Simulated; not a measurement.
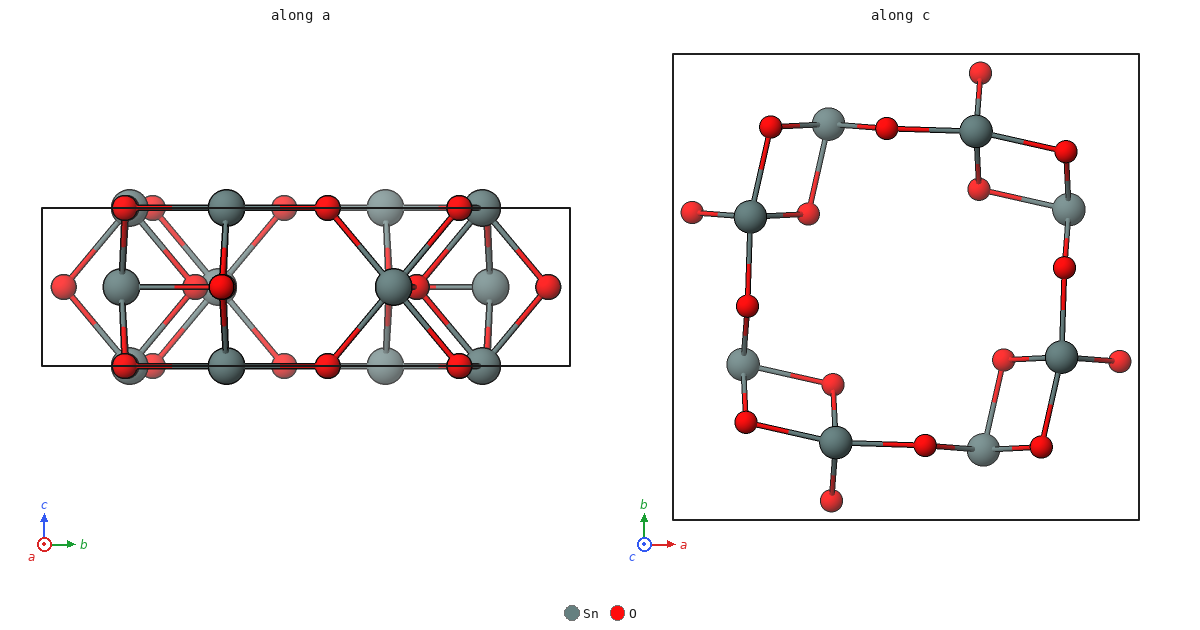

View along the a axis and along the c axis, drawn as a ball-and-stick model. One conventional unit cell is framed, with atoms on its boundary repeated.

SnO$_{2}$, space group I4/m (No. 87), a = 10.66 Å, b = 10.66 Å, c = 3.19 Å, α = 90.00°, β = 90.00°, γ = 90.00°.

Theory: DFT, r2SCAN, plane waves, PAW. Numerical settings: a kinetic-energy cutoff of 500 eV, k-points about 0.26 Å⁻¹ apart, no spin polarisation.

**What is the band gap, if any?**

A semiconductor at this level, with a gap of 2.62 eV, indirect; the smallest direct gap is 2.82 eV.

**What is the pressure at this volume?**

The computed pressure is 0.0 GPa, close to zero.

The starting point was a structure listed in the Materials Project. Earlier steps of the study, as a rule a relaxation of our own, may have changed the cell and positions, so they can lie some per cent off the listed ones. The program was used for an electronic-structure calculation on it.

Cost: the r2SCAN single point behind this (12 atoms in its input) took 26 s of wall time on one NVIDIA H100 GPU, with 2 threads of AMD EPYC 7R13 (Zen 3). The host was shared, and the program was a development build.
